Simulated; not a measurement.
# MgTl (Pm-3m): further runs

Aim: see how the results for MgTl move with the level of theory and the settings. Levels: PBE, PBE+D3(BJ), PBE+D3(BJ)-ATM, PBE+D4. Tasks: relaxation of cell and atoms.

All numbers are computed with an electronic-structure code; they aren't measurements. Logs are shortened: lines on timing, memory, paths and dates and some standing lists are left out, and cuts for length are marked.

**1. The crystal as given**

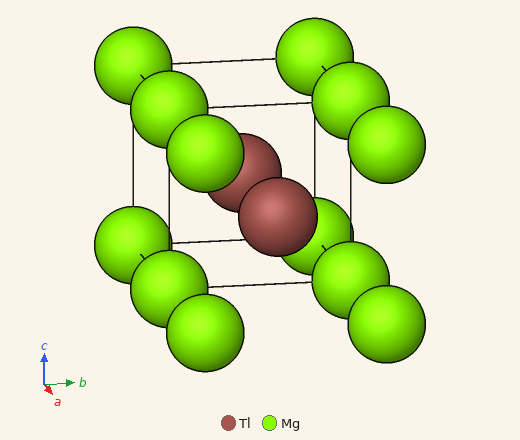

The structure, seen slightly off an axis (thallium brown, magnesium green).

**2. Relaxation of cell and atoms, PBE**

input.yaml reads:

```yaml
crystal:
  lattice:
    - [3.628, 0.0, 0.0]
    - [0.0, 3.628, 0.0]
    - [0.0, 0.0, 3.628]
  atoms:
    - { symbol: Tl, position: [0.5, 0.5, 0.5] }
    - { symbol: Mg, position: [0.0, 0.0, 0.0] }
hamiltonian:
  xc: pbe
  pseudopotentials: { kind: paw }
kpoints:
  mp_grid: { grid: [7, 7, 7] }
scf:
  occupations: { method: fermi_dirac, width: 0.05 }
output:
  forces: true
  stress: true
  eigenvalues: true
  write_density: true
  write_potential: true
  elf: true
  volumetric_format: npy
relax:
  f_tol: 0.01
  max_steps: 40
  cell: { stress_tol: 0.05 }
```

Potentials or basis: built-in PAW.

On the command line:

```console
dft run input.yaml --threads 2 --pin off --max-ram 5632MiB --backend cpu --events-out ev --progress --plain --runs-dir out
```

The log of the run:

```text
Warning: RAYON_NUM_THREADS=2 ignored (pool sized by the plan → 2); use --threads N
Engine: dft, aarch64-unknown-linux-gnu
Pseudopotentials: kind: paw
Pseudopotential: Tl, paw, valence charge 13, recommended cutoff 420 eV (normal), Tl.paw
Pseudopotential: Mg, paw, valence charge 10, recommended cutoff 420 eV (normal), Mg.paw
Functional definition: PBE
  parameter kappa = 0.804
  parameter beta = 0.06672455060314922
  exchange = pbe_x(kappa = kappa, mu = beta*pi^2/3)
  correlation = pbe_c(beta = beta)
Crystal: 2 atoms, lattice volume = 47.753 Å³
Basis set: ecut = 420 eV, 925 PW (Γ), exchange–correlation on 50×50×50 points (8 copies of the dense FFT grid, shifted against one another)
Bands: 16, of which v1, the nominal top of the filled ones, is band 12 counted from 1 (11 counted from 0)
Symmetry: 48 space group operations
Space group: Pm-3m (ITA 221), of the structure as read, at distance tolerance 3.6e-5 Å
k-points: 20 of 343
Non-local potential: Tl, projectors of the file, l = 0: 2, l = 1: 2, l = 2: 2, l = 3: 1
Non-local potential: Mg, projectors of the file, l = 0: 3, l = 1: 2, l = 2: 1
PAW form: soft (Blöchl's): semilocal exchange-correlation on the pseudo side does not see the compensation charge
PAW one-centre angular grid: Tl, 590 points (default); XC on 64 Gauss nodes
PAW one-centre angular grid: Mg, 110 points (default); XC on 64 Gauss nodes
Initial density: superposition of atomic densities (neutral atoms: chi_scale 0, normalization atom), corrected by the library's trained network
Initial wavefunctions: pseudopotential atomic-orbital guess
Functional: x = pbe(κ = 0.804, μ = 0.2195149727645171), c = pbe(β = 0.06672455060314922)
SCF iter   1: F=—  HF=-13368.016881 eV  |F-HF|=—  |Δ(HF+E_count)|=         —  Δρ=2.56e-3  dr2=8.25e-3  ethr=1.77e-3  ⟨swp⟩=6.2  Hψ=1628  notcnv=0
preconditioner: auto → none  [insulator: Δε(μ)=0.376 eV  Ē_g=13.680 eV  σ=0.050 eV  W_gap=0.95  n_scr=6 (ndim 8)  ℏωp=20.8 eV  f_vac=0.000  D(μ)=0.25/eV (n_scr^D=0)  ε∞_Penn≈3.3]
SCF iter   2: F=—  HF=-13368.013217 eV  |F-HF|=—  |Δ(HF+E_count)|=   3.66e-3  Δρ=9.59e-4  dr2=5.67e-4  ethr=3.59e-5  ⟨swp⟩=2.1  Hψ=589  notcnv=0  defer=5
SCF iter   3: F=—  HF=-13368.013086 eV  |F-HF|=—  |Δ(HF+E_count)|=   1.31e-4  Δρ=3.52e-4  dr2=6.48e-5  ethr=2.47e-6  ⟨swp⟩=2.0  Hψ=417  notcnv=0  defer=5
SCF iter   4: F=—  HF=-13368.013104 eV  |F-HF|=—  |Δ(HF+E_count)|=   1.79e-5  Δρ=1.01e-4  dr2=2.86e-6  ethr=2.82e-7  ⟨swp⟩=2.0  Hψ=376  notcnv=0  defer=5
iter 5 did not close the SCF: its close was put off for the readings that it lacked (scf_convergence_deferred on its scf_iter line)
SCF iter   5: F=-13368.013105 eV  HF=-13368.013105 eV  |F-HF|=1.70e-8  |Δ(HF+E_count)|=   1.10e-6  Δρ=1.10e-5  dr2=5.44e-8  ethr=1.24e-8  ⟨swp⟩=2.6  Hψ=555  notcnv=0  defer=5
SCF iter   6: F=-13368.013105 eV  HF=-13368.013105 eV  |F-HF|=2.56e-9  |Δ(HF+E_count)|=   1.46e-9  Δρ=2.53e-6  dr2=1.65e-9  ethr=2.37e-10  ⟨swp⟩=6.2  Hψ=1843  notcnv=0
SCF 1 converged in 6 iterations: F = -13368.013105 eV  dr2 = 1.65e-9
relax step   1: F+E_penalty+E_count = -13368.01310509 eV  Δ(F+E_penalty+E_count) = +0.000e0 eV  max|allowed force component| = 2.085e-28 eV/Å  Δτ_max = 0.0000 Å  P = +1.294 GPa  Ω = 47.753 Å³  (6 SCF iters, dr2 threshold 1.00e-7 eV, accepted)
Crystal: 2 atoms, lattice volume = 49.166 Å³
Basis set: ecut = 420 eV, 949 PW (Γ), exchange–correlation on 50×50×50 points (8 copies of the dense FFT grid, shifted against one another)
Initial density: handed on by an earlier stage of this run
Initial wavefunctions: those handed on with the density
iter 1 solved again at ethr=3.02e-6 eV; its pass at ethr=3.10e-3 eV (dr2=6.94e-4 eV) is discarded
SCF iter   1: F=—  HF=-13368.019169 eV  |F-HF|=—  |Δ(HF+E_count)|=         —  Δρ=9.44e-4  dr2=7.18e-4  ethr=3.02e-6  ⟨swp⟩=1.8  Hψ=2063  notcnv=0
preconditioner: auto → none  [insulator: Δε(μ)=0.307 eV  Ē_g=13.503 eV  σ=0.050 eV  W_gap=0.91  n_scr=6 (ndim 8)  ℏωp=20.5 eV  f_vac=0.000  D(μ)=0.39/eV (n_scr^D=0)  ε∞_Penn≈3.3]
SCF iter   2: F=—  HF=-13368.018896 eV  |F-HF|=—  |Δ(HF+E_count)|=   2.73e-4  Δρ=3.91e-4  dr2=3.72e-5  ethr=3.02e-6  ⟨swp⟩=2.0  Hψ=463  notcnv=0
SCF iter   3: F=—  HF=-13368.018927 eV  |F-HF|=—  |Δ(HF+E_count)|=   3.02e-5  Δρ=1.78e-4  dr2=8.32e-6  ethr=1.62e-7  ⟨swp⟩=2.2  Hψ=432  notcnv=0
SCF iter   4: F=-13368.018927 eV  HF=-13368.018927 eV  |F-HF|=2.01e-8  |Δ(HF+E_count)|=   7.81e-7  Δρ=2.40e-5  dr2=1.30e-7  ethr=8.70e-10  ⟨swp⟩=7.6  Hψ=2086  notcnv=0
SCF 2 converged in 4 iterations: F = -13368.018927 eV  dr2 = 1.30e-7
relax step   2: F+E_penalty+E_count = -13368.01892735 eV  Δ(F+E_penalty+E_count) = -5.822e-3 eV  max|allowed force component| = 1.096e-29 eV/Å  Δτ_max = 0.0000 Å  P = +0.125 GPa  Ω = 49.166 Å³  energy of the carried Pulay correction = -2.704e-4 eV  (4 SCF iters, dr2 threshold 2.00e-7 eV, accepted)
Crystal: 2 atoms, lattice volume = 49.323 Å³
iter 1 solved again at ethr=2.78e-8 eV; its pass at ethr=3.10e-3 eV (dr2=6.40e-6 eV) is discarded
SCF iter   1: F=—  HF=-13368.018924 eV  |F-HF|=—  |Δ(HF+E_count)|=         —  Δρ=1.12e-4  dr2=8.86e-6  ethr=2.78e-8  ⟨swp⟩=2.0  Hψ=1993  notcnv=0
preconditioner: auto → none  [insulator: Δε(μ)=0.298 eV  Ē_g=13.460 eV  σ=0.050 eV  W_gap=0.90  n_scr=6 (ndim 8)  ℏωp=20.5 eV  f_vac=0.000  D(μ)=0.42/eV (n_scr^D=0)  ε∞_Penn≈3.3]
SCF iter   2: F=—  HF=-13368.018964 eV  |F-HF|=—  |Δ(HF+E_count)|=   3.97e-5  Δρ=5.41e-5  dr2=7.27e-7  ethr=2.78e-8  ⟨swp⟩=2.0  Hψ=463  notcnv=0
SCF iter   3: F=—  HF=-13368.018964 eV  |F-HF|=—  |Δ(HF+E_count)|=   5.24e-9  Δρ=2.41e-5  dr2=1.60e-7  ethr=3.16e-9  ⟨swp⟩=2.0  Hψ=460  notcnv=0
SCF iter   4: F=-13368.018964 eV  HF=-13368.018964 eV  |F-HF|=1.56e-9  |Δ(HF+E_count)|=   2.98e-8  Δρ=1.06e-5  dr2=2.65e-8  ethr=1.71e-10  ⟨swp⟩=7.0  Hψ=1520  notcnv=0
SCF 3 converged in 4 iterations: F = -13368.018964 eV  dr2 = 2.65e-8
relax step   3: F+E_penalty+E_count = -13368.01896392 eV  Δ(F+E_penalty+E_count) = -3.658e-5 eV  max|allowed force component| = 2.925e-29 eV/Å  Δτ_max = 0.0000 Å  P = +0.010 GPa  Ω = 49.323 Å³  energy of the carried Pulay correction = -2.996e-4 eV  (4 SCF iters, dr2 threshold 3.93e-8 eV, accepted)
Initial wavefunctions: pseudopotential atomic-orbital guess (no wavefunctions were taken with the density)
iter 1 solved again at ethr=2.55e-7 eV; its pass at ethr=3.10e-3 eV (dr2=5.87e-5 eV) is discarded
SCF iter   1: F=—  HF=-13368.019209 eV  |F-HF|=—  |Δ(HF+E_count)|=         —  Δρ=7.13e-5  dr2=3.09e-7  ethr=2.55e-7  ⟨swp⟩=3.0  Hψ=2497  notcnv=0
preconditioner: auto → none  [insulator: Δε(μ)=0.297 eV  Ē_g=13.457 eV  σ=0.050 eV  W_gap=0.90  n_scr=6 (ndim 8)  ℏωp=20.5 eV  f_vac=0.000  D(μ)=0.42/eV (n_scr^D=0)  ε∞_Penn≈3.3]
SCF iter   2: F=—  HF=-13368.019261 eV  |F-HF|=—  |Δ(HF+E_count)|=   5.21e-5  Δρ=3.39e-5  dr2=5.75e-8  ethr=1.34e-9  ⟨swp⟩=2.2  Hψ=507  notcnv=0
SCF iter   3: F=—  HF=-13368.019263 eV  |F-HF|=—  |Δ(HF+E_count)|=   1.73e-6  Δρ=7.83e-6  dr2=3.75e-9  ethr=2.50e-10  ⟨swp⟩=2.0  Hψ=367  notcnv=0
SCF iter   4: F=—  HF=-13368.019263 eV  |F-HF|=—  |Δ(HF+E_count)|=   9.63e-8  Δρ=1.04e-6  dr2=1.10e-10  ethr=1.63e-11  ⟨swp⟩=2.0  Hψ=467  notcnv=0
SCF iter   5: F=-13368.019263 eV  HF=-13368.019263 eV  |F-HF|=5.28e-11  |Δ(HF+E_count)|=   1.29e-9  Δρ=2.12e-7  dr2=3.97e-12  ethr=1.00e-12  ⟨swp⟩=5.3  Hψ=1277  notcnv=0
SCF 4 converged in 5 iterations: F = -13368.019263 eV  dr2 = 3.97e-12
relax step   4: F+E_penalty+E_count = -13368.01926296 eV  Δ(F+E_penalty+E_count) = -2.990e-4 eV  max|allowed force component| = 2.518e-29 eV/Å  Δτ_max = 0.0000 Å  P = +0.008 GPa  Ω = 49.323 Å³  stress off target by 7.86e-3 GPa  SCF on the basis re-selected at this cell (its energy is not comparable with the rows above)  (5 SCF iters)
basis re-selected at this cell: Δ(F+E_penalty+E_count) = -2.990e-4 eV, ΔP = -0.002 GPa vs the last step (what re-selecting the basis moved, of the pressure what is left beyond the Pulay correction that the steps carried, after the strain that the cell walked since its last selection, with what the two solves' SCF thresholds leave and, on support functions, any second-order correction that the steps lacked; it is no measure of the basis error at this ecutwfc). This SCF's stress stands 7.86e-3 GPa from its target on what of the cell is left free (relax.cell.stress_tol is 5.00e-2 GPa) and its largest allowed force component is 2.52e-29 eV/Å (relax.f_tol is 1.00e-2 eV/Å): within both
SCF converged after 5 iterations
Free energy (F): -13368.019263 eV
Harris-Foulkes:  -13368.019263 eV  (|F-HF|=5.28e-11)
Internal energy: -13368.014536 eV  (E = F + TS)
E sigma→0 (E₀):  -13368.016899 eV
Entropy (-TS):   -0.004727 eV (-2.364 meV/atom)
Fermi energy:    8.900936 eV
--- Per-component energies (eV) ---
  E_band       = -342.747636
  E_kinetic    = 409.451728
  E_local      = -2447.563555  (includes V_loc(G=0)·N_el)
  E_nonlocal   = 412.149774
  E_hartree    = 882.728165
  E_xc         = -259.342465
  E_vxc        = -179.271182  (∫ρ·V_xc dr)
  E_paw        = -10457.690384  (= ΣΔE_a)
  E_vpaw       = -302.970753  (= ΣTr[D̂ρ^β])
  E_aug_tail   = 0.000032  (compensation charges beyond the density's cutoff)
  E_ewald      = -1907.747830
  E_smearing   = -0.004727  (= −TS)
  E_closure    = 0.000000  (closes the sum)
  Σ components = -13368.019263   (vs F -13368.019263, Δ=0.00e0)
--- Forces (eV/Å), atoms counted from 1 ---
  atom   1  Tl     0.00000000     0.00000000     0.00000000
  atom   2  Mg    -0.00000000     0.00000000    -0.00000000
  max |Σ_I F_I| component: 5.06e-29 eV/Å
--- Stress (GPa, compression-positive) ---
        0.007861       0.000000      -0.000000
        0.000000       0.007861       0.000000
       -0.000000       0.000000       0.007861
  P = ⅓ Tr σ = 0.0079 GPa (0.079 kbar)
--- Band table (eV; the first three rows and the last of 20) ---
  k-point 0: bands = ["-67.7783", "-34.5312", "-34.5312", "-34.5312", "-2.7454", "-2.7454", "-2.4225", "-2.4225", "-2.4225", "-0.4252", "11.3897", "11.3897", "11.3897", "12.1758", "14.1853", "14.1853"]
  k-point 1: bands = ["-67.7783", "-34.5318", "-34.5312", "-34.5312", "-2.7395", "-2.6943", "-2.4454", "-2.4454", "-2.4200", "-0.1917", "9.0738", "11.6526", "11.6526", "13.0082", "14.2947", "16.2078"]
  k-point 2: bands = ["-67.7783", "-34.5331", "-34.5311", "-34.5311", "-2.7263", "-2.5873", "-2.4961", "-2.4961", "-2.4146", "0.5042", "6.5153", "12.3919", "12.3919", "13.6442", "14.5947", "17.9584"]
  k-point 19: bands = ["-67.7781", "-34.5336", "-34.5336", "-34.5336", "-2.6924", "-2.6868", "-2.6868", "-2.2611", "-2.2611", "4.7759", "8.4331", "8.6800", "8.6800", "10.7475", "11.4301", "11.4301"]
--- Relaxed structure (3 steps of the walk, 3 accepted, 1 SCFs on fresh bases) ---
  F+E_penalty+E_count = -13368.01926296 eV   max|allowed force component| = 2.518e-29 eV/Å   (the final SCF, on the basis selected at the relaxed cell)
  cell:  # Å, volume = 49.3228 Å³
    - [3.667324125288999, -1.2197556314452493e-33, 1.9259299443872356e-34]
    - [-1.2197556314452493e-33, 3.667324125288999, -6.419766481290786e-35]
    - [1.9259299443872356e-34, -6.419766481290786e-35, 3.667324125288999]
  atoms:
    - { symbol: Tl, position: [0.49999999999999994, 0.49999999999999994, 0.49999999999999994] }
    - { symbol: Mg, position: [1.7695056453448785e-34, 8.847528226680136e-36, -3.5390112906784925e-35] }
```

Run time: 2.4 s. Hardware: 2 threads of Arm Neoverse V2, shared host; peak memory 0.29 GiB.

Results:

* Free energy: -13368.0193 eV
* Relaxed volume: 24.66 Å³/atom
* Relaxed cell: a = 3.667 Å, b = 3.667 Å, c = 3.667 Å, α = 90.00°, β = 90.00°, γ = 90.00°
* Space group after relaxing (to 0.05 Å): Pm-3m (No. 221)
* Energy gained by relaxing: 3.1 meV/atom
* Ionic steps: 4
* Pressure after relaxing: 0.0 GPa
* Band gap on the k mesh: none (metal or under the smearing width)

The path:
```csv
step,energy change (eV),largest force (eV/Å),volume (Å³)
1,0.0000,0.0000,47.75
2,-0.0058,0.0000,49.17
3,-0.0059,0.0000,49.32
4,-0.0062,0.0000,49.32
```

Final structure:
```
Tl Mg
1.0
     3.66732    0.00000    0.00000
     0.00000    3.66732    0.00000
     0.00000    0.00000    3.66732
Tl Mg
1 1
Cartesian
  1.8337 1.8337 1.8337
  0.0000 0.0000 0.0000
```

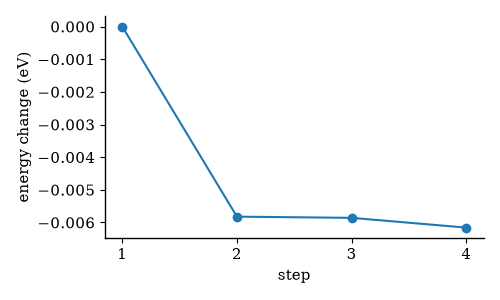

Energy along the run.

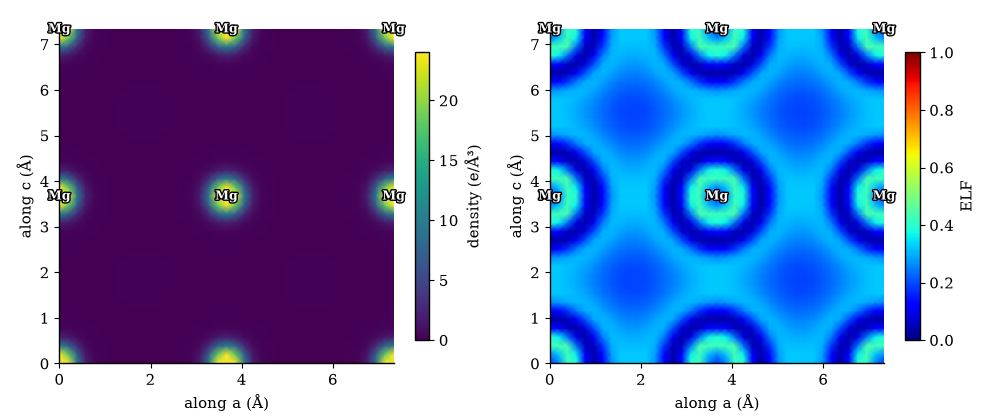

Density (left) and ELF (right) in the ac plane at y = 0.000 (fractional), which holds Mg. Only atoms in the plane are labelled; the density scale stops at 24.00 e/Å³. Both are smooth PAW fields of the valence electrons: close to the nuclei they are not physical.

Caveat: the plane-wave basis is chosen anew once the cell has moved, so the energies of steps on either side of that aren't comparable.

[end of part 1 of 2]
